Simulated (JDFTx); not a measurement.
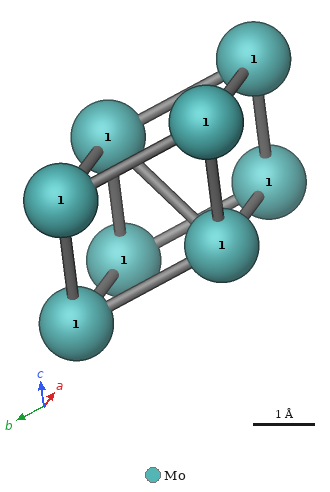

*The input geometry (ball-and-stick view of the cell of the calculation, seen at an oblique angle; atoms are numbered from 1 in the order of the input).*

Near neighbours in the crystal (not all of them lie inside the picture): Mo has 8 Mo at 2.73 Å.

**Geometry relaxation, with input and output: Mo**

- system: Mo (I4/mmm, 1 atom in the cell)
- method: Kohn-Sham DFT of a periodic cell, PBE, PseudoDojo-SR-PBE-0.5-standard, no spin polarisation (JDFTx 1.7.0 (patched build))

The structure derives from a Materials Project entry. It belongs to a series of runs on one base structure; here: relaxed cell strained by -0.01 in Voigt component 1.

## The input
```
lattice \
   -2.9572290062     2.9572290062     2.9572290062 \
    2.9871000063    -2.9871000063     2.9871000063 \
    2.9871000063     2.9871000063    -2.9871000063
coords-type Lattice
ion Mo     0.0000000000     0.0000000000     0.0000000000 1

ion-species pseudo/Mo.upf
elec-cutoff 40
elec-ex-corr gga-PBE
kpoint-folding 12 12 12
elec-smearing Fermi 0.0018374661
elec-n-bands 13
electronic-SCF nIterations 100 energyDiffThreshold 1e-10
electronic-minimize nIterations 30 energyDiffThreshold 1e-7
forces-output-coords Cartesian
ionic-minimize nIterations 20 energyDiffThreshold 1e-8 knormThreshold 2e-5

dump-name run.$VAR
dump End Ecomponents EigStats BandEigs Kpoints Forces Stress
```

Run on 1 thread of Intel Xeon (Granite Rapids), 16 GiB of memory available, shared host.

Command:
```bash
jdftx -c 1 -i Mo.in -o Mo.out
```

## Log
```
*************** JDFTx 1.7.0 (patched build) ***************

Input parsed successfully to the following command list (including defaults):
[... the input with its defaults ...]

---------- Setting up symmetries ----------

Found 16 point-group symmetries of the bravais lattice
Found 16 space-group symmetries with basis
Applied RMS atom displacement 0 bohrs to make symmetries exact.

---------- Initializing the Grid ----------
R =
[     -2.95723      2.95723      2.95723  ]
[       2.9871      -2.9871       2.9871  ]
[       2.9871       2.9871      -2.9871  ]
unit cell volume = 105.547
G =
[ 5.05747e-17    1.05172    1.05172  ]
[    1.06234 2.23958e-17    1.05172  ]
[    1.06234    1.05172 2.23958e-17  ]
Minimum fftbox size, Smin = [  32  32  32  ]
Chosen fftbox size, S = [  32  32  32  ]

---------- Exchange Correlation functional ----------
Initalized PBE GGA exchange.
Initalized PBE GGA correlation.

---------- Setting up pseudopotentials ----------
Width of ionic core gaussian charges (only for fluid interactions / plotting) set to 0

Reading pseudopotential file 'pseudo/Mo.upf':
  'Mo' pseudopotential, 'PBE' functional
  Generated using ONCVPSP code by D. R. Hamann
  14 valence electrons, 4 orbitals, 6 projectors, 1001 radial grid points, with lMax = 2
    4S    l: 0   occupation:  2.0   eigenvalue: -2.364714
    4P    l: 1   occupation:  6.0   eigenvalue: -1.414320
    4D    l: 2   occupation:  5.0   eigenvalue: -0.137921
    5S    l: 0   occupation:  1.0   eigenvalue: -0.150182
  Core radius for overlap checks: 1.35 bohrs.

Initialized 1 species with 1 total atoms.

Folded 1 k-points by 12x12x12 to 1728 k-points.

---------- Setting up k-points, bands, fillings ----------
Reduced to 163 k-points under symmetry.
Computing the number of bands and number of electrons
Calculating initial fillings.
nElectrons:  14.000000   nBands: 13   nStates: 163

----- Setting up reduced wavefunction bases (one per k-point) -----
average nbasis = 1275.269 , ideal nbasis = 1275.347

---------- Setting up ewald sum ----------
Optimum gaussian width for ewald sums = 1.858848 bohr.
Real space sum over 2197 unit cells with max indices [  6  6  6  ]
Reciprocal space sum over 2197 terms with max indices [  6  6  6  ]

---------- Allocating electronic variables ----------
Initializing wave functions:  linear combination of atomic orbitals
Note: number of bands (13) exceeds available atomic orbitals (10)
Mo pseudo-atom occupations:   s ( 2 2 )  p ( 6 )  d ( 4 )
	FillingsUpdate:  mu: +0.796760859  nElectrons: 14.000000
LCAOMinimize: Iter:   0  F: -68.4507300436638104  |grad|_K:  1.675e-04  alpha:  1.000e+00
	FillingsUpdate:  mu: +0.793859252  nElectrons: 14.000000
LCAOMinimize: Iter:   1  F: -68.4509908566753467  |grad|_K:  3.369e-06  alpha:  6.770e-01  linmin: -4.929e-03  cgtest:  1.317e-02
	FillingsUpdate:  mu: +0.793860102  nElectrons: 14.000000
LCAOMinimize: Iter:   2  F: -68.4509910106578445  |grad|_K:  5.247e-08  alpha:  9.851e-01  linmin:  1.087e-02  cgtest: -3.780e-02
	FillingsUpdate:  mu: +0.793859351  nElectrons: 14.000000
LCAOMinimize: Iter:   3  F: -68.4509910106884263  |grad|_K:  9.787e-09  alpha:  7.926e-01  linmin: -9.003e-03  cgtest:  4.943e-02
LCAOMinimize: Converged (|Delta F|<1.000000e-06 for 2 iters).

-------- Electronic minimization -----------
Will mix electronic density at each iteration.
	FillingsUpdate:  mu: +0.793859351  nElectrons: 14.000000
	FillingsUpdate:  mu: +0.784564929  nElectrons: 14.000000
SCF: Cycle:  0   F: -68.469827316513900   dF: -1.884e-02   |Residual|: 2.008e-02   |deigs|: 4.508e-01
	FillingsUpdate:  mu: +0.783740087  nElectrons: 14.000000
SCF: Cycle:  1   F: -68.469972796936034   dF: -1.455e-04   |Residual|: 1.056e-02   |deigs|: 1.050e-02
	FillingsUpdate:  mu: +0.783095223  nElectrons: 14.000000
SCF: Cycle:  2   F: -68.469980244493868   dF: -7.448e-06   |Residual|: 7.243e-04   |deigs|: 1.573e-03
	FillingsUpdate:  mu: +0.783102375  nElectrons: 14.000000
SCF: Cycle:  3   F: -68.469980701286318   dF: -4.568e-07   |Residual|: 3.456e-04   |deigs|: 4.640e-04
	FillingsUpdate:  mu: +0.783098231  nElectrons: 14.000000
SCF: Cycle:  4   F: -68.469980780690051   dF: -7.940e-08   |Residual|: 2.808e-05   |deigs|: 3.254e-04
	FillingsUpdate:  mu: +0.783100227  nElectrons: 14.000000
SCF: Cycle:  5   F: -68.469980796353980   dF: -1.566e-08   |Residual|: 1.508e-05   |deigs|: 2.987e-04
	FillingsUpdate:  mu: +0.783101842  nElectrons: 14.000000
SCF: Cycle:  6   F: -68.469980799875231   dF: -3.521e-09   |Residual|: 1.185e-05   |deigs|: 2.887e-04
	FillingsUpdate:  mu: +0.783101081  nElectrons: 14.000000
SCF: Cycle:  7   F: -68.469980800792754   dF: -9.175e-10   |Residual|: 2.112e-06   |deigs|: 2.714e-04
	FillingsUpdate:  mu: +0.783101021  nElectrons: 14.000000
SCF: Cycle:  8   F: -68.469980801030559   dF: -2.378e-10   |Residual|: 2.119e-06   |deigs|: 2.587e-04
	FillingsUpdate:  mu: +0.783101056  nElectrons: 14.000000
SCF: Cycle:  9   F: -68.469980801106516   dF: -7.596e-11   |Residual|: 5.926e-06   |deigs|: 7.049e-04
	FillingsUpdate:  mu: +0.783100965  nElectrons: 14.000000
SCF: Cycle: 10   F: -68.469980801122716   dF: -1.620e-11   |Residual|: 2.204e-06   |deigs|: 2.283e-04
SCF: Converged (|Delta E|<1.000000e-10 for 2 iters).

Setting wave functions to eigenvectors of Hamiltonian

# Stress tensor in Cartesian coordinates [Eh/a0^3]:
[ -0.000175403            0            0  ]
[            0  -5.0127e-05            0  ]
[            0            0  -5.0127e-05  ]

# Ionic positions in lattice coordinates:
ion Mo   0.000000000000000   0.000000000000000   0.000000000000000 1

# Forces in Cartesian coordinates:
force Mo  -0.000000000000000  -0.000000000000000  -0.000000000000000 1

# Energy components:
   Eewald =      -59.8977247369020205
       EH =        8.8777676812421777
     Eloc =      -39.8035379498437223
      Enl =        8.6082731819084248
      Exc =      -10.3153465452334174
 Exc_core =        1.8088077298801464
       KE =       22.2518698318452621
-------------------------------------
     Etot =      -68.4698908071031269
       TS =        0.0000899940195844
-------------------------------------
        F =      -68.4699808011227162

IonicMinimize: Iter:   0  F: -68.469980801122716  |grad|_K:  0.000e+00
IonicMinimize: Converged (|grad|_K<2.000000e-05).

#--- Lowdin population analysis ---
# oxidation-state Mo +0.072

Dumping 'run.eigStats' ...
	eMin: -1.467633 at state 0 ( [ +0.000000 +0.000000 +0.000000 ] spin 0 )
	HOMO: +0.782158 at state 97 ( [ +0.083333 -0.166667 -0.166667 ] spin 0 )
	mu  : +0.783101
	LUMO: +0.783796 at state 147 ( [ +0.250000 -0.333333 -0.250000 ] spin 0 )
	eMax: +1.560250 at state 38 ( [ +0.000000 +0.333333 -0.333333 ] spin 0 )
	HOMO-LUMO gap: +0.001638
	Optical gap  : +0.017168 at state 134 ( [ +0.250000 +0.333333 -0.333333 ] spin 0 )
Done!
```

## Key numbers

```tsv
quantity	value
outcome	converged
space group (tolerance 0.01 Å)	I4/mmm (139)
electrons treated	14
free energy	−1863.1631 eV
Fermi energy	21.309 eV
gap on the k-point mesh	none (metallic)
pressure	2.70 GPa
final volume	15.64 Å³
largest force (length of the vector)	under 0.001 eV/Å
wall time	34 s
peak memory	0.14 GiB
```
